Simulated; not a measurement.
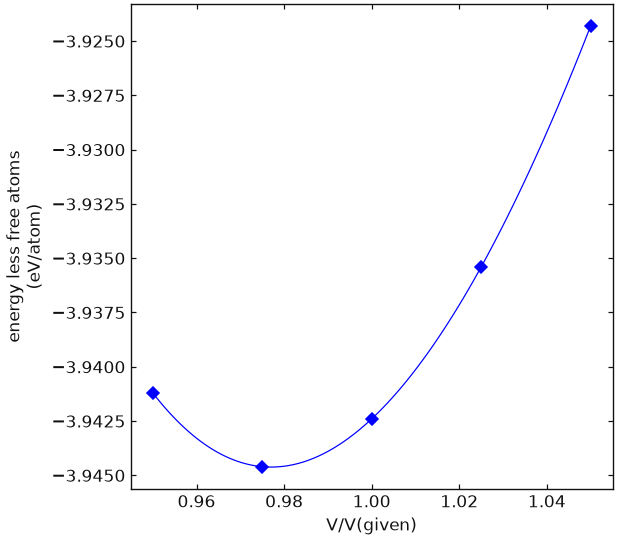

Plotted: energy less free atoms against V/V(given) for Pb, space group Fd-3m (No. 227).

Structure:
```yaml
crystal:
  lattice:
    - [0.00000, 3.43900, 3.43900]
    - [3.43900, 0.00000, 3.43900]
    - [3.43900, 3.43900, 0.00000]
  atoms:
    - { symbol: Pb, position: [0.00000, 0.00000, 0.00000] }
    - { symbol: Pb, position: [0.25000, 0.25000, 0.25000] }
```

Computed with an electronic-structure code: periodic Kohn-Sham DFT of a crystal at fixed atoms, scaled to the stated factor times the given cell; pressure positive in compression, energy less spherical unpolarised free atoms. Level: LDA, no spin-orbit coupling.

| setting | value |
| --- | --- |
| method | all-electron LAPW |
| relativity | scalar |
| k mesh | 8×8×8 |
| occupations | Fermi–Dirac |
| smearing width | 0.05 eV |
| basis error target | 0.25 (meV/atom) |
| nucleus | Gaussian |

V(given) is 40.67 Å³/atom.

From this curve and the settings, what does the calculation give for the pressure at the same points?

The pressure falls from 1.023 GPa at V/V(given) 0.950 to −2.048 GPa at 1.050, and changes sign near 0.977.

```tsv
V/V(given)	pressure (GPa)
0.950	1.023
0.975	0.076
1.000	-0.739
1.025	-1.442
1.050	-2.048
```

Limits of the calculation: no spin-orbit coupling on heavy atoms.

Cost: 5 timed runs behind this (inputs of 2 atoms) took 8.8 to 20 s of wall time each (median 9.6 s), on one thread of Intel Xeon 6975P-C (Granite Rapids). Launch command: `dft run input.yaml --threads 1 --pin off --max-ram 3072MiB --backend cpu --events-out ev --progress --plain --runs-dir out`. The hosts were shared, so the times are rough. The program was a development build.
